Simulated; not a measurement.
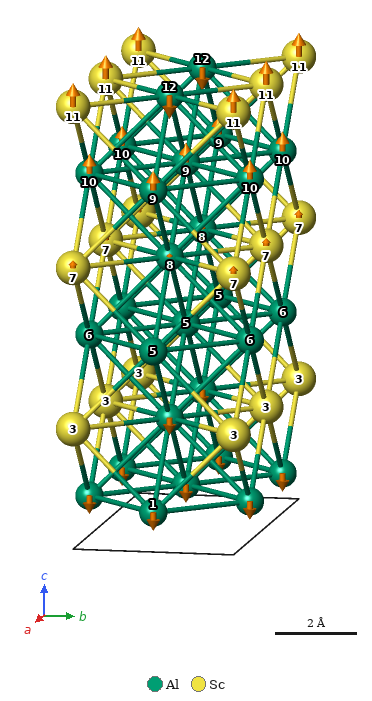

A (1 0 0) slab of ScAl3 as cut from the relaxed bulk. The orange arrows show how the atoms are displaced, magnified 10 times. A ball-and-stick model of the 2 × 1 repeat of the cell, outlined in the plane, without the vacuum, seen slightly off an axis.

The calculation used DFT r2SCAN, scalar-relativistic, plane waves, PAW. (plane-wave cutoff 500 eV; occupations gaussian; smearing width 0.1 eV; no spin polarisation) The k-mesh is chosen for each cell (9×9×9, 9×9×1).

Question: What was done to the structure, and with what result?

Answer: The atoms of the slab are relaxed at the bulk's in-plane cell. The surface energy (mean of the two faces) falls from 1.46 to 1.44 J/m². The top spacing, between the ScAl and Al2 planes, goes from 2.04 to 1.99 Å (−2.4 %), the bottom one (Al2 to ScAl) from 2.04 to 2.07 Å (+1.4 %). The top plane rumples by 0.12 Å. The lattice vectors keep their values. A Sc atom moves most relative to the layer's centre: 0.061 Å along the normal (+c). By element the largest moves are Sc 0.061 Å, Al 0.059 Å. Some distances before and after: Al–Al 2.889 → 2.813 to 2.920 Å, Al–Sc 2.889 → 2.885 to 2.926 Å.

Wall time of the runs, where recorded: r2SCAN single point (2 runs, 4 to 12 atoms), 7.3 to 63 s each; r2SCAN relaxation (12 atoms), 4.2 min. They ran on one thread of AMD EPYC 7R43 (Zen 3). The times give a sense of scale, and aren't a controlled comparison. The hosts were shared with other jobs. The program was a development build.
